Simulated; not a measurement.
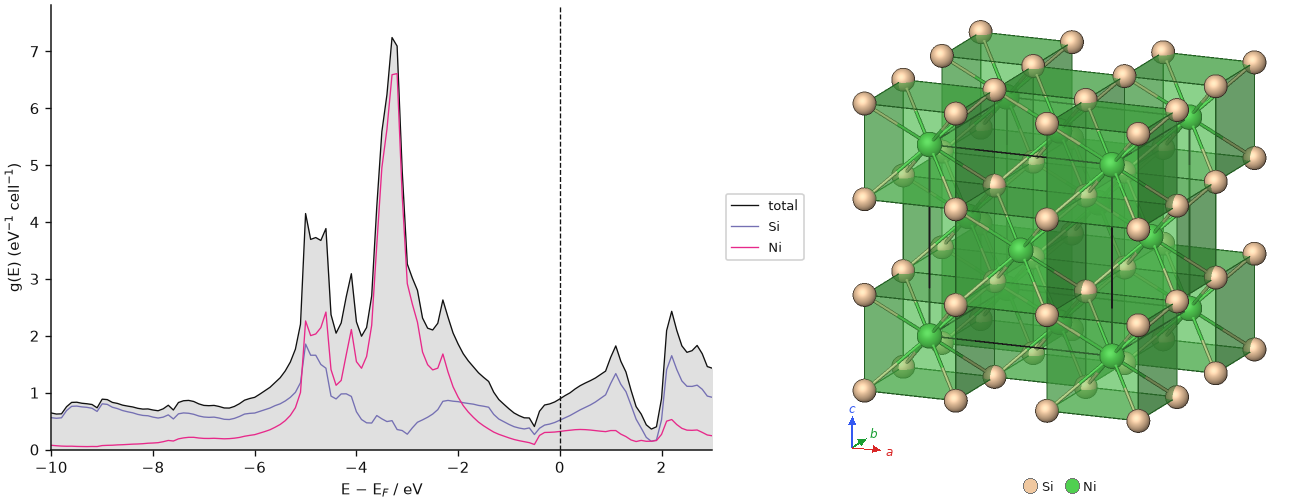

Write a caption that states what the plot shows.

Density of states of Si₂Ni, space group Fm-3m (No. 225), 3 atoms in the cell, beside the structure. Method: DFT LDA, scalar-relativistic, plane waves, PAW, no spin polarisation, 14×14×14 k mesh, Gaussian smearing of 0.1 eV. Energies are counted from the Fermi level. The partial curves are projected on Löwdin-orthogonalised atomic shells.

It is a metal. The density of states at the Fermi level is about 0.9 per eV and cell (mean within 0.25 eV), or 0.3 per atom. By projected weight, the states within 0.3 eV of the Fermi level are Si (60 %) and Ni (40 %). The tallest peak in the window is at −3.3 eV; by projected weight it is Ni almost alone.

The run has no spin polarisation, so a magnetic state may lie lower. The cell is at −8 GPa in this functional.

Time and hardware: a run of the LDA single point behind this (3 atoms in its input) took 25 s of wall time on one thread of Intel Xeon 6975P-C (Granite Rapids), with a peak memory of 0.44 GiB. The host was shared, and the program was a development build.
